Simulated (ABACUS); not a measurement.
## A series of single points on Se

System: Se (P3₁21, 3 atoms in the cell).
Method: Kohn-Sham DFT of a periodic cell, PBE, PseudoDojo NC SR 0.4.1 PBE standard, no spin polarisation (ABACUS 3.10.1).

The 7 runs differ only in the geometry, by an even scaling of the cell at fixed fractional positions. The structure derives from an entry of the Crystallography Open Database.

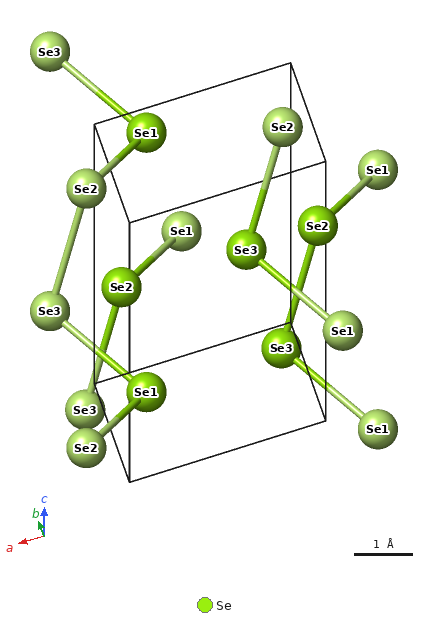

Figure 1. The structure of run 4 (ball-and-stick view of the cell of the calculation, seen at an oblique angle; neighbours outside the cell are drawn fainter; atoms are numbered from 1 in the order of the input).

## Input of run 4
```
INPUT_PARAMETERS
suffix              Se
calculation         scf
basis_type          lcao
pseudo_dir          ./
orbital_dir         ./
symmetry            1
dft_functional      pbe
ecutwfc             100
pseudo_rcut         10
nspin               1
nbands              29
ks_solver           genelpa
smearing_method     fd
smearing_sigma      0.00367493
scf_thr             1e-07
scf_nmax            100
mixing_type         broyden
mixing_beta         0.7
cal_force           1
cal_stress          1
out_mul             1
```

## File STRU of run 4
```
ATOMIC_SPECIES
Se 78.9710 Se.upf

NUMERICAL_ORBITAL
Se_confined-atom_7au_2s2p2d.orb

LATTICE_CONSTANT
1.8897261246

LATTICE_VECTORS
4.3662000000 0.0000000000 0.0000000000
-2.1831000000 3.7812401180 0.0000000000
0.0000000000 0.0000000000 4.9536000000

ATOMIC_POSITIONS
Direct

Se
0.0
3
0.7746000000 0.7746000000 0.0000000000 1 1 1
0.0000000000 0.2254000000 0.6666666667 1 1 1
0.2254000000 0.0000000000 0.3333333333 1 1 1
```

## File KPT of run 4
```
K_POINTS
0
Gamma
7 7 6 0 0 0
```

Command:
```bash
OMP_NUM_THREADS=1 mpirun -np 4 abacus > log
```

Lattice vectors (Å) and fractional positions of run 4:
```
   4.366200    0.000000    0.000000
  -2.183100    3.781240    0.000000
   0.000000    0.000000    4.953600
Se  0.774600  0.774600  0.000000
Se -0.000000  0.225400  0.666667
Se  0.225400  0.000000  0.333333
```

Run 3 differs from it as follows:
```diff
-4.3662000000 0.0000000000 0.0000000000
--2.1831000000 3.7812401180 0.0000000000
-0.0000000000 0.0000000000 4.9536000000
+4.3368957613 0.0000000000 0.0000000000
+-2.1684478807 3.7558619029 0.0000000000
+0.0000000000 0.0000000000 4.9203533607
```

## Results, with one run withheld

```csv
run,volume per atom (Å³),"free energy per atom, from the lowest run given (meV)",pressure (GPa),gap on the mesh (eV)
1,25.625,97.27,9.39,1.14
2,26.170,68.44,7.61,1.17
3,26.716,?,?,?
4,27.261,27.36,4.55,1.17
5,27.806,14.20,3.24,1.15
6,28.351,5.17,2.06,1.13
7,28.896,0.00,0.99,1.11
```

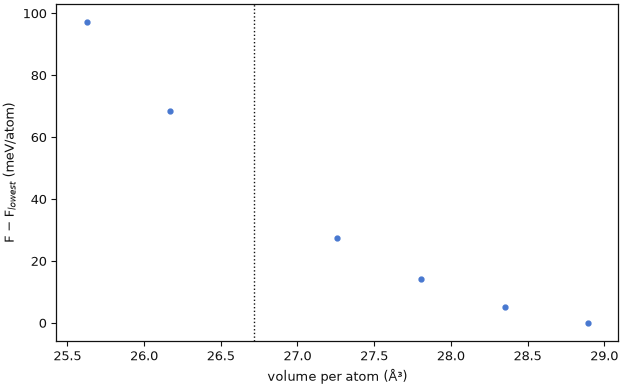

Figure 2. Free energy per atom of the runs given; the dotted line marks run 3.

Estimate the energy of run 3 from the others.

A cubic polynomial in V^(−2/3) (the Birch–Murnaghan form), fitted to the 6 runs given, misses them by at most 0.03 meV per atom. With x = V^(−2/3) − 0.11027 Å⁻², it reads F = 26.031 + 10270 x + 9.5995e+05 x² + 1.8431e+06 x³ (meV per atom). At run 3 it gives 45.29 meV per atom, and the run itself gives 45.29. The slope of the fit gives a pressure −dF/dV of 6.00 GPa there, and the run prints 6.00 GPa. The fit has no minimum inside this range. The gap on the mesh lies between 1.11 eV (run 7) and 1.19 eV (run 3); run 3 has 1.19 eV. These are gaps of this functional on this mesh, which can miss the band edges; they aren't the measured gap.

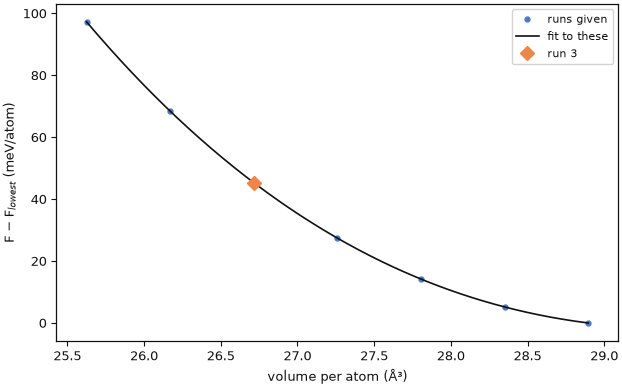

Figure 3. The fit and the withheld run.

## Some lines of the output (run 3)
```
[...]
                             Volume (A^3) = 80.1465
 E_Fermi        0.6075381903         8.2659811412
 E_Fermi        0.6110829126         8.3142095625
 E_Fermi        0.6141844906         8.3564086949
 E_Fermi        0.6142889335         8.3578297143
 E_Fermi        0.6143887774         8.3591881604
 E_Fermi        0.6144139722         8.3595309523
 E_Fermi        0.6144173603         8.3595770502
 E_KS(sigma->0) -727.3678141097      -9896.3468136964
 E_Fermi        0.6144174866         8.3595787681
 final etot is -9896.3468139 eV
 EFERMI = 8.3595787681 eV
 TOTAL-PRESSURE: 60.012421 KBAR
 !FINAL_ETOT_IS -9896.3468139437736681 eV
```

Notes: Points of doubt noted for this run: home made orbitals.

Wall-clock times with 3 atoms in the input: PBE equation of state (6 runs), 3.7 to 4 s each; PBE single point, 4 s. They ran on 4 MPI ranks of AMD EPYC 7B13 (Zen 3). Each time covers all that its run computed. The hosts were shared, so the times are rough.
